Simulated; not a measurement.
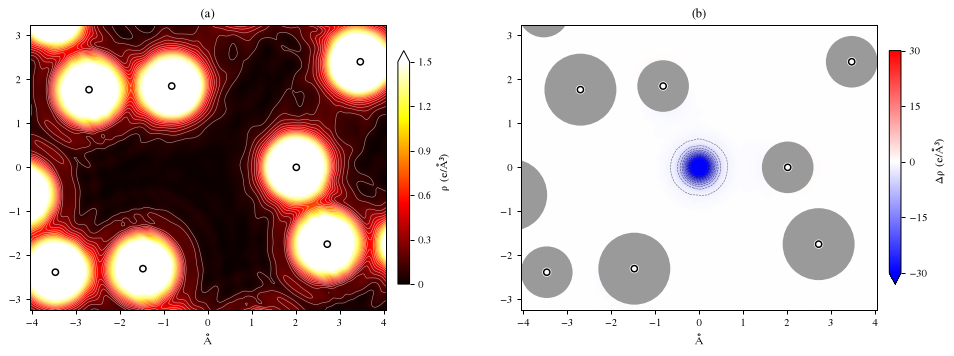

A point defect in ZnO, in a 64-site supercell (relaxed): (a) valence pseudo-density and (b) its difference from the perfect crystal, on a plane through the defect site (centre) and two of its neighbours; periodic copies of the defect may show near the edges. Circles mark nuclei; grey discs cover the cores in (b).

Host space group P4_2/mnm; k mesh 2×2×2, Gaussian smearing of 0.05 eV; spin-polarised. The host cell comes from a database of computed structures, not from a measurement. Periodic copies of the defect are only 8.5 Å apart, so its states may overlap. The defect started at one place with small seeded moments; other sites and spin states weren't tried.

Theory: DFT PBE, scalar-relativistic, plane waves, PAW.

### Which defect is it: an oxygen vacancy, interstitial Li or a zinc vacancy?

A zinc vacancy: the site holds no atom, and the density that its bonds or shells gave is missing. Counted by group (filled d shells left out), the cell holds 2 valence electrons fewer than the perfect one, and a moment of 1.6 μB.

Run times: 3.5 min (neutral defect) and 20 s (perfect supercell), on 8 threads of Arm Neoverse V2, with other jobs on the host.
